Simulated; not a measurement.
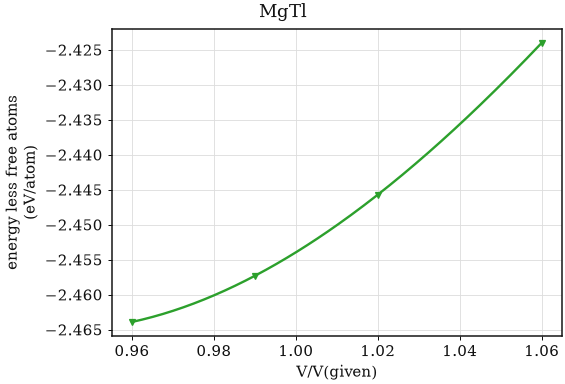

The picture above shows the energy less free atoms against V/V(given) for MgTl, space group Pm-3m (No. 221).

Structure:
```xyz
2
Lattice="3.6350 0.0000 0.0000 0.0000 3.6350 0.0000 0.0000 0.0000 3.6350" Properties=species:S:1:pos:R:3 pbc="T T T"
Mg    0.0000    0.0000    0.0000
Tl    1.8175    1.8175    1.8175
```

Calculation: periodic Kohn-Sham DFT of a crystal at fixed atoms, scaled to the stated factor times the given cell; pressure positive in compression, energy less spherical unpolarised free atoms. Level: LDA, no spin-orbit coupling.

method all-electron LAPW; relativity scalar; k mesh 9×9×9; occupations Fermi–Dirac; smearing width 0.05 eV; basis error target 0.5 (meV/atom); nucleus Gaussian.

V(given) is 24.02 Å³/atom.

From this curve and the settings, what does the calculation give for the pressure at the same points?

The pressure falls from −0.856 GPa at V/V(given) 0.96 to −4.134 GPa at 1.06.

| V/V(given) | pressure (GPa) |
| --- | --- |
| 0.96 | −0.856 |
| 0.99 | −2.059 |
| 1.02 | −3.062 |
| 1.06 | −4.134 |

Note: no spin-orbit coupling on heavy atoms; the volumes run don't bracket the minimum of the energy, so any equilibrium value is extrapolated.

Run times: 4 timed runs behind this (inputs of 2 atoms) needed 7.9 to 12 s of wall time each, on one thread of Intel Xeon Platinum 8488C (Sapphire Rapids). Launch command: `dft run input.yaml --threads 1 --pin off --max-ram 3072MiB --backend cpu --events-out ev --progress --plain --runs-dir out`. The hosts were shared with other jobs. The program was a development build.
